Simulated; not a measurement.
**Run report: Cd₂₄Te₂₃I, geometry relaxation**

The run: geometry relaxation of Cd₂₄Te₂₃I (defect cell, 48 atoms in the cell). Method and program: DFT PBE, scalar-relativistic, plane waves, PAW.

The structure derives from a Materials Project entry. The run did not end well. It belongs to a series of runs on one base structure; here: I on a Te site (a), charge +0, atoms relaxed at the host's cell.

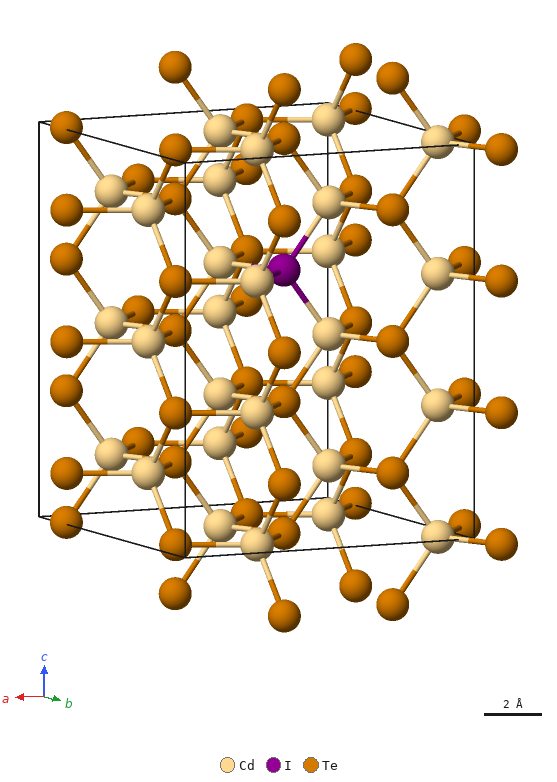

Figure 1. The starting structure (ball-and-stick view of the cell of the calculation, seen at an oblique angle; bonded neighbours outside the cell are drawn too). Near neighbours in the crystal (not all of them lie inside the picture): Cd has 1 I at 2.86 to 2.87 Å and 3 Te at 2.86 to 2.87 Å; Cd has 4 Te at 2.86 to 2.87 Å; I has 4 Cd at 2.86 to 2.87 Å; Te has 4 Cd at 2.86 to 2.87 Å.

### The input
```yaml
crystal:
  lattice:
    - [0.0, 8.0932989931, -7.6666104855]
    - [0.0, -8.0932989931, -7.6666104855]
    - [-14.0295353877, 0.0, 0.0]
  atoms:
    - { symbol: Cd, position: [0.5830283418, 0.4167348768, 0.6666666667], spin: 0.2 }
    - { symbol: Cd, position: [0.0830283418, 0.9167348768, 0.6666666667] }
    - { symbol: Cd, position: [0.3330283418, 0.6667348768, 0.5], spin: 0.2 }
    - { symbol: Cd, position: [0.8330283418, 0.1667348768, 0.5] }
    - { symbol: Cd, position: [0.5830283418, 0.4167348768, 0.3333333333] }
    - { symbol: Cd, position: [0.0830283418, 0.9167348768, 0.3333333333] }
    - { symbol: Cd, position: [0.3330283418, 0.6667348768, 0.1666666667] }
    - { symbol: Cd, position: [0.8330283418, 0.1667348768, 0.1666666667] }
    - { symbol: Cd, position: [0.5830283418, 0.4167348768, 0.0] }
    - { symbol: Cd, position: [0.0830283418, 0.9167348768, 0.0] }
    - { symbol: Cd, position: [0.3330283418, 0.6667348768, 0.8333333333], spin: 0.2 }
    - { symbol: Cd, position: [0.8330283418, 0.1667348768, 0.8333333333] }
    - { symbol: Cd, position: [0.6667348768, 0.8330283418, 0.6666666667], spin: 0.2 }
    - { symbol: Cd, position: [0.1667348768, 0.3330283418, 0.6666666667] }
    - { symbol: Cd, position: [0.4167348768, 0.0830283418, 0.5] }
    - { symbol: Cd, position: [0.9167348768, 0.5830283418, 0.5] }
    - { symbol: Cd, position: [0.6667348768, 0.8330283418, 0.3333333333] }
    - { symbol: Cd, position: [0.1667348768, 0.3330283418, 0.3333333333] }
    - { symbol: Cd, position: [0.4167348768, 0.0830283418, 0.1666666667] }
    - { symbol: Cd, position: [0.9167348768, 0.5830283418, 0.1666666667] }
    - { symbol: Cd, position: [0.6667348768, 0.8330283418, 0.0] }
    - { symbol: Cd, position: [0.1667348768, 0.3330283418, 0.0] }
    - { symbol: Cd, position: [0.4167348768, 0.0830283418, 0.8333333333] }
    - { symbol: Cd, position: [0.9167348768, 0.5830283418, 0.8333333333] }
    - { symbol: I, position: [0.4790675026, 0.6461692788, 0.6666666667], spin: 0.2 }
    - { symbol: Te, position: [0.9790675026, 0.1461692788, 0.6666666667] }
    - { symbol: Te, position: [0.2290675026, 0.8961692788, 0.5] }
    - { symbol: Te, position: [0.7290675026, 0.3961692788, 0.5] }
    - { symbol: Te, position: [0.4790675026, 0.6461692788, 0.3333333333] }
    - { symbol: Te, position: [0.9790675026, 0.1461692788, 0.3333333333] }
    - { symbol: Te, position: [0.2290675026, 0.8961692788, 0.1666666667] }
    - { symbol: Te, position: [0.7290675026, 0.3961692788, 0.1666666667] }
    - { symbol: Te, position: [0.4790675026, 0.6461692788, 0.0] }
    - { symbol: Te, position: [0.9790675026, 0.1461692788, 0.0] }
    - { symbol: Te, position: [0.2290675026, 0.8961692788, 0.8333333333] }
    - { symbol: Te, position: [0.7290675026, 0.3961692788, 0.8333333333] }
    - { symbol: Te, position: [0.3961692788, 0.2290675026, 0.6666666667] }
    - { symbol: Te, position: [0.8961692788, 0.7290675026, 0.6666666667] }
    - { symbol: Te, position: [0.1461692788, 0.4790675026, 0.5] }
    - { symbol: Te, position: [0.6461692788, 0.9790675026, 0.5] }
    - { symbol: Te, position: [0.3961692788, 0.2290675026, 0.3333333333] }
    - { symbol: Te, position: [0.8961692788, 0.7290675026, 0.3333333333] }
    - { symbol: Te, position: [0.1461692788, 0.4790675026, 0.1666666667] }
    - { symbol: Te, position: [0.6461692788, 0.9790675026, 0.1666666667] }
    - { symbol: Te, position: [0.3961692788, 0.2290675026, 0.0] }
    - { symbol: Te, position: [0.8961692788, 0.7290675026, 0.0] }
    - { symbol: Te, position: [0.1461692788, 0.4790675026, 0.8333333333] }
    - { symbol: Te, position: [0.6461692788, 0.9790675026, 0.8333333333] }
  host:
    lattice:
      - [2.338255898, -4.0466494966, 0.0]
      - [2.338255898, 4.0466494966, 0.0]
      - [0.0, 0.0, 7.6666104855]
    atoms:
      - { symbol: Cd, position: [0.8337065349, 0.1662934651, 1.0002367814] }
      - { symbol: Cd, position: [0.1662934651, 0.8337065349, 0.5002367814] }
      - { symbol: Te, position: [0.1671017761, 0.8328982239, 0.8747632186] }
      - { symbol: Te, position: [0.8328982239, 0.1671017761, 0.3747632186] }
basis:
  ecutwfc: 420
  xc_grid: 2
kpoints:
  mp_grid: { grid: [2, 2, 2], shift: [0.5, 0.5, 0.5] }
hamiltonian:
  xc: pbe
scf:
  occupations: { method: gaussian, width: 0.01 }
output:
  forces: true
  stress: false
  eigenvalues: true
  populations: true
  charged_corrections:
    defect_position: [0.4790675, 0.64616928, 0.66666667]
    epsilon: [[11.8405, 0.0, 0.0], [0.0, 11.8254, 0.0], [0.0, 0.0, 12.4247]]
  write_density: true
  write_potential: true
  elf: true
  volumetric_format: npy
magnetization:
  spin_polarized: true
relax:
  adjacent_minimum: "off"
  f_tol: 0.025
  max_steps: 45
```

Run as:
```bash
dft run input.yaml --threads 4 --pin off --max-ram 10240MiB --backend cpu --events-out ev --progress --plain --runs-dir out
```

### What the program printed
```
Engine: dft, x86_64-unknown-linux-gnu
Pseudopotentials: kind: paw
Pseudopotential: Cd, paw, valence charge 20, recommended cutoff 420 eV (normal), Cd.paw
Pseudopotential: I, paw, valence charge 17, recommended cutoff 420 eV (normal), I.paw
Pseudopotential: Te, paw, valence charge 16, recommended cutoff 420 eV (normal), Te.paw
Functional definition: PBE
  parameter kappa = 0.804
  parameter beta = 0.06672455060314922
  exchange = pbe_x(kappa = kappa, mu = beta*pi^2/3)
  correlation = pbe_c(beta = beta)
Crystal: 48 atoms, lattice volume = 1741.014 Å³
Basis set: ecut = 420 eV, 34033 PW (Γ), exchange–correlation on 150×150×192 points (8 copies of the dense FFT grid, shifted against one another)
Bands: 520, of which v1, the nominal top of the filled ones, is band 433 counted from 1 (432 counted from 0)
Symmetry: 2 space group operations
Space group: Pm (ITA 6), of the structure as read, at distance tolerance 1.2e-4 Å
Magnetic group: BNS 6.18 (UNI 25), of the structure as read, at distance tolerance 1.2e-4 Å
k-points: 2 of 8 (time reversal used)
Non-local potential: Cd, projectors of the file, l = 0: 3, l = 1: 2, l = 2: 2, l = 3: 1
Non-local potential: I, projectors of the file, l = 0: 2, l = 1: 2, l = 2: 2, l = 3: 2
Non-local potential: Te, projectors of the file, l = 0: 2, l = 1: 2, l = 2: 2, l = 3: 2
PAW form: soft (Blöchl's): semilocal exchange-correlation on the pseudo side does not see the compensation charge
PAW one-centre angular grid: Cd, 590 points (default); XC on 64 Gauss nodes
PAW one-centre angular grid: I, 590 points (default); XC on 64 Gauss nodes
PAW one-centre angular grid: Te, 590 points (default); XC on 64 Gauss nodes
Initial density: superposition of atomic densities (chi_scale 0.1, normalization cell, long waves kept (reshape's long-wave potential 0.43 eV rms))
Starting moments: Σ|m| = 1 μB on 5 of 48 sites
Initial wavefunctions: pseudopotential atomic-orbital guess
Functional: x = pbe(κ = 0.804, μ = 0.2195149727645171), c = pbe(β = 0.06672455060314922)
SCF iter   1: F=—  HF=-366193.364362 eV  |F-HF|=—  |Δ(HF+E_count)|=         —  Δρ=1.48e-2 (↑1.48e-2 ↓1.27e-2)  dr2=5.75e1  dr2_m=1.61e-1  M=0.000 μB ∫|m|=0.087 μB  β_m=0.30  ethr=3.10e-3  ⟨swp⟩=6.0  Hψ=7378  notcnv=0  defer=69
preconditioner: auto → Resta (q_TF=auto, 2.428 Å⁻¹)  ε∞=4.1  [insulator: Δε(μ)=0.098 eV  Ē_g=10.522 eV  σ=0.010 eV  W_gap=1.00  n_scr=412 (ndim 8)  ℏωp=18.5 eV  f_vac=0.179  D(μ)=0.00/eV (n_scr^D=0)  ε∞_Penn≈4.1]
spin=Collinear: Resta preconditioning applied to the charge; magnetization (m = ρ↑ − ρ↓) channel mixes plain (no charge-response kernel on spin).
SCF iter   2: F=—  HF=-366184.454215 eV  |F-HF|=—  |Δ(HF+E_count)|=    8.91e0  Δρ=9.37e-3 (↑9.37e-3 ↓8.33e-3)  dr2=1.85e1  dr2_m=8.24e-2  M=0.000 μB ∫|m|=0.054 μB  β_m=0.30  ethr=3.10e-3  ⟨swp⟩=2.0  Hψ=3762  notcnv=0  defer=326
SCF iter   3: F=—  HF=-366179.847733 eV  |F-HF|=—  |Δ(HF+E_count)|=    4.61e0  Δρ=4.26e-3 (↑4.00e-3 ↓4.26e-3)  dr2=1.40e0  dr2_m=4.15e-2  M=0.000 μB ∫|m|=0.054 μB  β_m=0.30  ethr=2.13e-3  ⟨swp⟩=5.0  Hψ=3812  notcnv=0  defer=328
SCF iter   4: F=—  HF=-366179.598636 eV  |F-HF|=—  |Δ(HF+E_count)|=   2.49e-1  Δρ=2.32e-3 (↑1.92e-3 ↓2.32e-3)  dr2=3.41e-1  dr2_m=2.14e-2  M=0.000 μB ∫|m|=0.028 μB  β_m=0.30  ethr=1.62e-4  ⟨swp⟩=6.5  Hψ=2879  notcnv=0  defer=328
SCF iter   5: F=—  HF=-366179.589693 eV  |F-HF|=—  |Δ(HF+E_count)|=   8.94e-3  Δρ=1.21e-3 (↑1.21e-3 ↓1.05e-3)  dr2=4.74e-2  dr2_m=1.09e-2  M=0.000 μB ∫|m|=0.020 μB  β_m=0.30  ethr=3.94e-5  ⟨swp⟩=6.2  Hψ=3680  notcnv=0  defer=324
SCF iter   6: F=—  HF=-366179.602001 eV  |F-HF|=—  |Δ(HF+E_count)|=   1.23e-2  Δρ=7.14e-4 (↑6.14e-4 ↓7.14e-4)  dr2=1.02e-2  dr2_m=5.53e-3  M=0.000 μB ∫|m|=0.015 μB  β_m=0.30  ethr=5.48e-6  ⟨swp⟩=4.2  Hψ=2852  notcnv=0  defer=324
SCF iter   7: F=—  HF=-366179.605531 eV  |F-HF|=—  |Δ(HF+E_count)|=   3.53e-3  Δρ=4.57e-4 (↑4.33e-4 ↓4.57e-4)  dr2=3.19e-3  dr2_m=2.82e-3  M=0.000 μB ∫|m|=0.011 μB  β_m=0.30  ethr=1.18e-6  ⟨swp⟩=3.5  Hψ=2918  notcnv=0  defer=324
Mixer restart at iter 7: flushing history
spin-set hold released at iteration 7 (site moments contracting): the magnetisation degrees of freedom join the quasi-Newton model from the next iteration; the mixer history was flushed
SCF iter   8: F=—  HF=-366179.606460 eV  |F-HF|=—  |Δ(HF+E_count)|=   9.29e-4  Δρ=3.27e-4 (↑3.13e-4 ↓3.27e-4)  dr2=1.72e-3  dr2_m=1.44e-3  M=0.000 μB ∫|m|=0.008 μB  β_m=0.65  ethr=3.69e-7  ⟨swp⟩=2.0  Hψ=3038  notcnv=0  defer=324
SCF iter   9: F=—  HF=-366179.608821 eV  |F-HF|=—  |Δ(HF+E_count)|=   2.36e-3  Δρ=3.85e-5 (↑3.85e-5 ↓3.81e-5)  dr2=2.12e-4  dr2_m=2.67e-6  M=-0.000 μB ∫|m|=0.001 μB  β_m=0.81  ethr=1.99e-7  ⟨swp⟩=2.8  Hψ=3135  notcnv=0  defer=324
SCF iter  10: F=—  HF=-366179.609243 eV  |F-HF|=—  |Δ(HF+E_count)|=   4.22e-4  Δρ=1.67e-5 (↑1.67e-5 ↓1.66e-5)  dr2=3.90e-5  dr2_m=8.46e-7  M=0.000 μB ∫|m|=0.000 μB  β_m=0.91  ethr=2.45e-8  ⟨swp⟩=2.5  Hψ=2708  notcnv=0  defer=324
SCF iter  11: F=—  HF=-366179.609345 eV  |F-HF|=—  |Δ(HF+E_count)|=   1.02e-4  Δρ=4.65e-6 (↑4.53e-6 ↓4.65e-6)  dr2=1.87e-6  dr2_m=1.11e-8  M=0.000 μB ∫|m|=0.000 μB  β_m=0.85  ethr=1.81e-9  ⟨swp⟩=22.5  Hψ=23735  notcnv=0
SCF iter  12: F=-366179.609347 eV  HF=-366179.609347 eV  |F-HF|=3.86e-7  |Δ(HF+E_count)|=   1.63e-6  Δρ=1.56e-6 (↑1.56e-6 ↓1.56e-6)  dr2=2.30e-7  dr2_m=1.11e-9  M=0.000 μB ∫|m|=0.000 μB  ethr=2.16e-10  ⟨swp⟩=8.0  Hψ=14041  notcnv=0
WARN: the starting moments were not kept: the SCF closed with an absolute magnetisation of 6.1e-5 μB, where they sum to 1 μB in size (5 sites). That is at most 0.1 of that sum. Measured as dr2_m measures the in/out step, that magnetisation stands 5.6e-11 eV from none, at or under the dr2_threshold of 1.6e-5 eV: it is no larger than a step whose dr2_m would equal this threshold. The system may hold no moment; this SCF shows only that its start led to no more than that. To try another start: raise the starting moments (crystal.atoms[].spin, magnetization.per_species, magnetization.initial_magnetization, or on a non-collinear deck that types none of these the spinor_matrix: blocks that start its atoms; where the total moment is fixed, keep their sum and leave initial_magnetization as it is; typed ones take the place of any that the run laid by itself, positive ones on a crystal's lanthanoids without a Hubbard term where scf.initial_density.shell_occupations: [] is typed) or, if the notice of its spin-set hold's release reads "site moments contracting" or "site moments show no strong build", lengthen the hold (scf.mixing.spin_hold: { on: { confirm: 4 } }). Each may lead to a state that holds a moment. A second SCF, from the converged charge density, with the starting moments and any scf.initial_density.shell_occupations laid on it anew, would have followed, and was not run: the deck does not ask for one (magnetization.retry_lost_moments is false, the default). To let it run, set magnetization.retry_lost_moments: true and run the deck again, where that key's refused combinations let it; where memory then withholds it, that run's warning says so.
SCF 1 converged in 12 iterations: F = -366179.609347 eV  dr2 = 2.30e-7
  greatest PAW one-centre occupation: 1.000 electrons in one spin orbital (limit 2), on the Cd atom at site 1 (counted from 0), in its partial waves of l = 0
relax step   1: F+E_penalty+E_count = -366179.60934737 eV  Δ(F+E_penalty+E_count) = +0.000e0 eV  max|allowed force component| = 8.360e-1 eV/Å  Δτ_max = 0.0000 Å  (12 SCF iters, dr2 threshold 1.56e-5 eV, accepted)
Initial density: handed on by an earlier stage of this run
Starting moments: Σ|m| = 1 μB on 5 of 48 sites; this step starts from the density that it was given
Initial wavefunctions: those handed on with the density
iter 1 solved again at ethr=3.27e-5 eV; its pass at ethr=3.10e-3 eV (dr2=2.83e-1 eV) is discarded
SCF iter   1: F=—  HF=-366180.024398 eV  |F-HF|=—  |Δ(HF+E_count)|=         —  Δρ=1.76e-3 (↑1.34e-3 ↓1.76e-3)  dr2=2.77e-1  dr2_m=2.06e-2  M=0.000 μB ∫|m|=0.040 μB  β_m=0.30  ethr=3.27e-5  ⟨swp⟩=2.0  Hψ=6854  notcnv=0  defer=334
preconditioner: auto → Resta (q_TF=auto, 2.428 Å⁻¹)  ε∞=3.9  [insulator: Δε(μ)=0.118 eV  Ē_g=10.918 eV  σ=0.010 eV  W_gap=1.00  n_scr=412 (ndim 8)  ℏωp=18.5 eV  f_vac=0.204  D(μ)=0.00/eV (n_scr^D=0)  ε∞_Penn≈3.9]
spin=Collinear: Resta preconditioning applied to the charge; magnetization (m = ρ↑ − ρ↓) channel mixes plain (no charge-response kernel on spin).
SCF iter   2: F=—  HF=-366179.989025 eV  |F-HF|=—  |Δ(HF+E_count)|=   3.54e-2  Δρ=1.26e-3 (↑9.58e-4 ↓1.26e-3)  dr2=1.27e-1  dr2_m=1.05e-2  M=0.000 μB ∫|m|=0.030 μB  β_m=0.62  ethr=3.20e-5  ⟨swp⟩=5.0  Hψ=2652  notcnv=0  defer=334
SCF iter   3: F=—  HF=-366179.960807 eV  |F-HF|=—  |Δ(HF+E_count)|=   2.82e-2  Δρ=2.36e-4 (↑2.10e-4 ↓2.36e-4)  dr2=5.65e-3  dr2_m=9.63e-5  M=0.000 μB ∫|m|=0.007 μB  β_m=0.74  ethr=1.47e-5  ⟨swp⟩=8.0  Hψ=2682  notcnv=0  defer=334
SCF iter   4: F=—  HF=-366179.959972 eV  |F-HF|=—  |Δ(HF+E_count)|=   8.35e-4  Δρ=7.94e-5 (↑7.94e-5 ↓7.91e-5)  dr2=7.77e-4  dr2_m=3.97e-6  M=0.000 μB ∫|m|=0.001 μB  β_m=0.84  ethr=6.54e-7  ⟨swp⟩=2.0  Hψ=3252  notcnv=0  defer=334
SCF iter   5: F=—  HF=-366179.960213 eV  |F-HF|=—  |Δ(HF+E_count)|=   2.41e-4  Δρ=2.80e-5 (↑2.80e-5 ↓2.62e-5)  dr2=7.46e-5  dr2_m=6.93e-7  M=0.000 μB ∫|m|=0.000 μB  β_m=0.84  ethr=8.98e-8  ⟨swp⟩=2.0  Hψ=3377  notcnv=0  defer=334
```

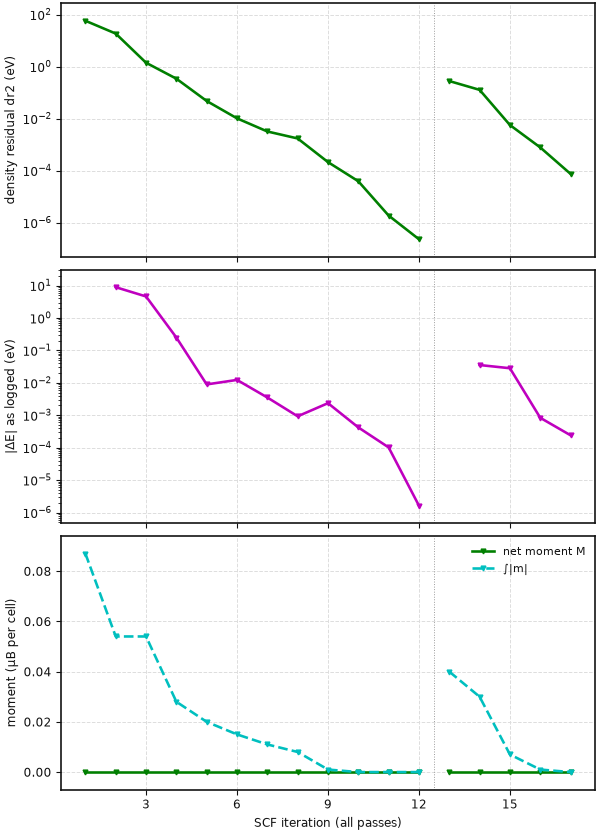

Figure 2. Convergence of the self-consistent field: density residual dr2, size of the energy change and magnetic moment against the SCF iteration. Dotted lines part the SCF passes that the log prints in full. The net moment stays at 0.0 μB per cell, and ∫|m| falls to zero.

### What the run reported

- outcome: stopped at the time limit
- hardware: 4 threads of Intel Xeon @ 2.50GHz (Skylake/Cascade Lake), 12 GiB of memory available, shared host
- wall time: 12 min (CPU time 45 min)
- peak memory: 5.7 GiB

### Diagnosis

The run was cut off by its time limit, so the output is incomplete. Notes on the run: starting moments were lost or changed.
